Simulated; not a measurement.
# Fermi surface of SrBi3 (space group Pm-3m, No. 221)

```xyz
4
Lattice="5.0522 0.0000 0.0000 0.0000 5.0522 0.0000 0.0000 0.0000 5.0522" Properties=species:S:1:pos:R:3 pbc="T T T"
Sr    0.0000    0.0000    0.0000
Bi    2.5261    2.5261    0.0000
Bi    2.5261    0.0000    2.5261
Bi    0.0000    2.5261    2.5261
```

Level of theory: DFT PBE, scalar-relativistic, plane waves, PAW; levels and slopes on a dense k mesh at the converged density. No spin polarisation. Mesh 24×24×24, interpolated with the band slopes. Unrelaxed database geometry. The cell comes from a database of computed structures, not from a measurement.

### 1. The sheets

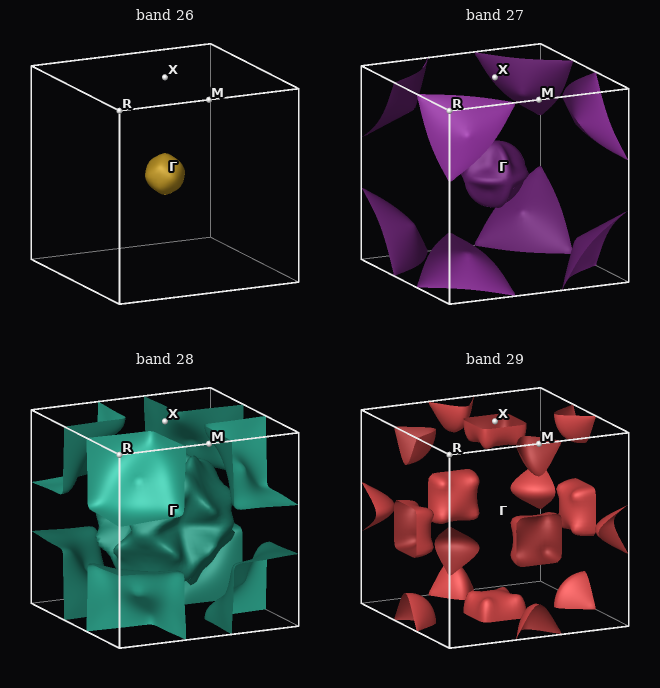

Fermi surface of this crystal. Each panel holds one band. The brighter face of a sheet looks towards empty states.

> What does each sheet look like, and where are the electron and hole pockets?

Four bands cross the Fermi level; this is a three-dimensional metal.

Band 26: one hole pocket centred at Γ (0.41 % of the zone).
Band 27: one hole pocket centred at R (14 % of the zone) and one hole pocket centred at Γ (1.4 % of the zone).
Band 28: one hole pocket centred at R (29 % of the zone) and one hole pocket centred at Γ (12 % of the zone).
Band 29: three electron pockets centred at X (each 1.2 % of the zone) and three electron pockets centred at M (each 1.1 % of the zone).
A pocket cut by a face of the zone is counted once with the part on the opposite face.

### 2. Cuts and bands

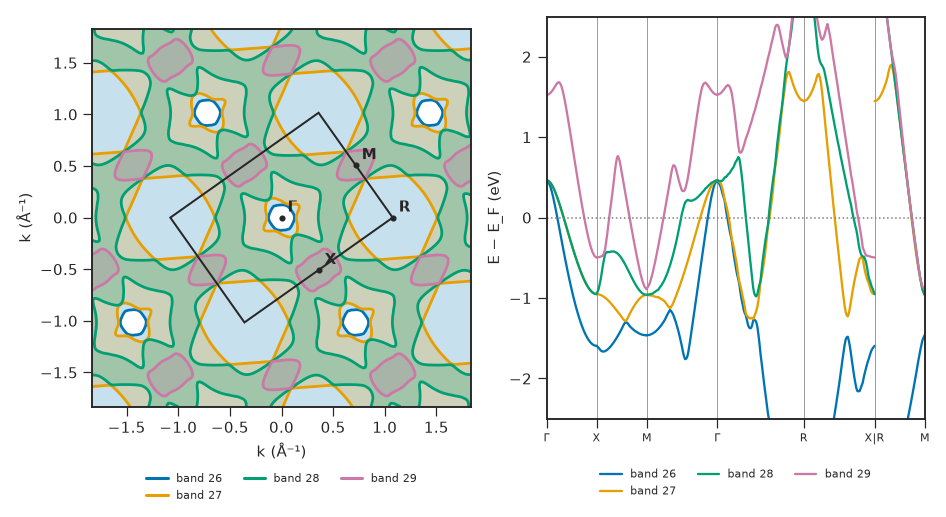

This crystal: cut through the Fermi surface in the plane through Γ, R and M, filled states shaded, and the bands that cross the Fermi level.

> For each band, read its level at the labelled points (eV from the Fermi level).

```json
{"band": "band 26", "Γ": "+0.47", "R": "below", "M": "−1.46", "X": "−1.59"}
{"band": "band 27", "Γ": "+0.47", "R": "+1.45", "M": "−0.96", "X": "−0.95"}
{"band": "band 28", "Γ": "+0.47", "R": "above", "M": "−0.96", "X": "−0.95"}
{"band": "band 29", "Γ": "+1.52", "R": "above", "M": "−0.89", "X": "−0.50"}
```

Negative values are filled states; "above" and "below" lie outside the plotted window.

### 3. Quantum oscillations

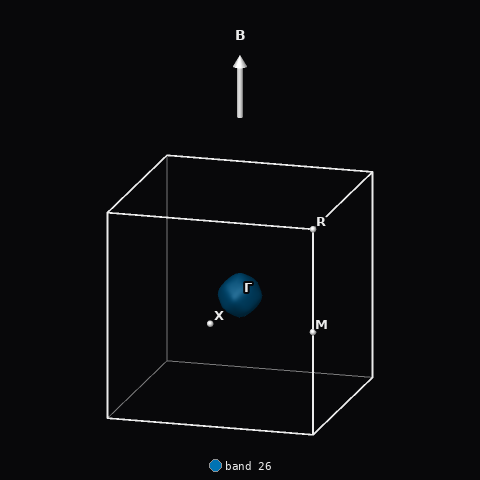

A band of this crystal with a closed pocket at the Fermi level (other bands may have more); the arrow B points along ⟨100⟩. One band is drawn. The brighter face of a sheet looks towards empty states. Conventional cell: a = 5.05 Å, b = 5.05 Å, c = 5.05 Å, α = 90.00°, β = 90.00°, γ = 90.00°.

> Estimate the largest cross-section normal to ⟨100⟩, and the quantum-oscillation frequency for a field along ⟨100⟩, of the pocket of band 26 at Γ.

The hole pocket of band 26 at Γ: about 0.048 Å⁻², so F = ħA/2πe ≈ 0.50 kT; it holds 0.0082 holes per cell.

### 4. Weight on the atoms

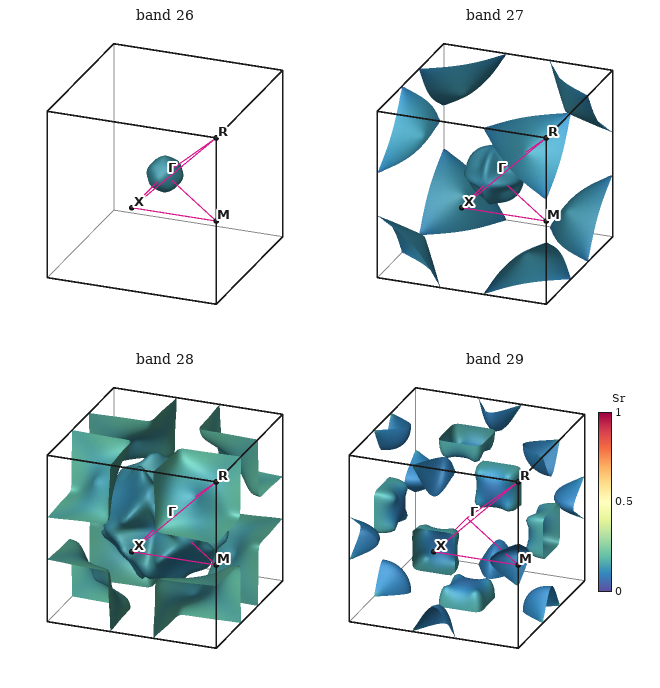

Fermi surface of this crystal, coloured by the weight of the states on Sr (Voronoi cells).

> How much Sr character do the sheets have, and what else?

Band 26: Bi (85 %) and Sr (15 %). Band 27: Bi (87 %) and Sr (13 %). Band 28: Bi (84 %) and Sr (16 %). Band 29: Bi (88 %) and Sr (12 %).

### 5. Speeds

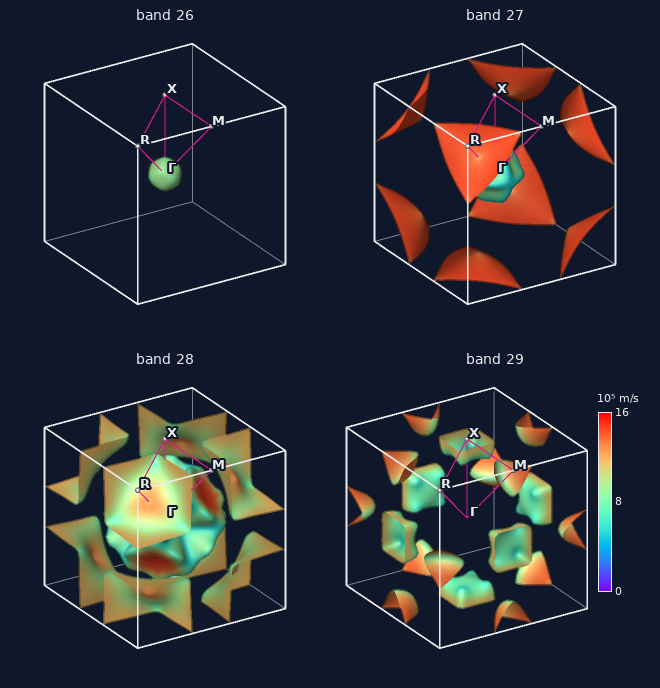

Fermi surface of this crystal, coloured by the Fermi speed.

> Give the range and mean of the Fermi speed for each band.

Band 26: 8.8 to 9.6 × 10⁵ m/s over most of the sheet, 9.2 × 10⁵ m/s on average over states. Band 27: 5.2 to 14 × 10⁵ m/s over most of the sheet, 12 × 10⁵ m/s on average over states. Band 28: 6.0 to 14 × 10⁵ m/s over most of the sheet, 9.5 × 10⁵ m/s on average over states. Band 29: 6.6 to 14 × 10⁵ m/s over most of the sheet, 9.8 × 10⁵ m/s on average over states.

> Which of these bands adds most to the density of states at the Fermi level?

Band 28, with 1.0 of 1.8 states/eV per cell.

Spin-orbit coupling is left out; with Sr and Bi it can split, shift or remove sheets. Necks and pockets thinner than about two mesh steps aren't resolved, so separate pockets may in truth be joined.

Cost: 120 s on 1 thread of Arm Neoverse V2, on a shared host, peak memory 1.1 GiB.
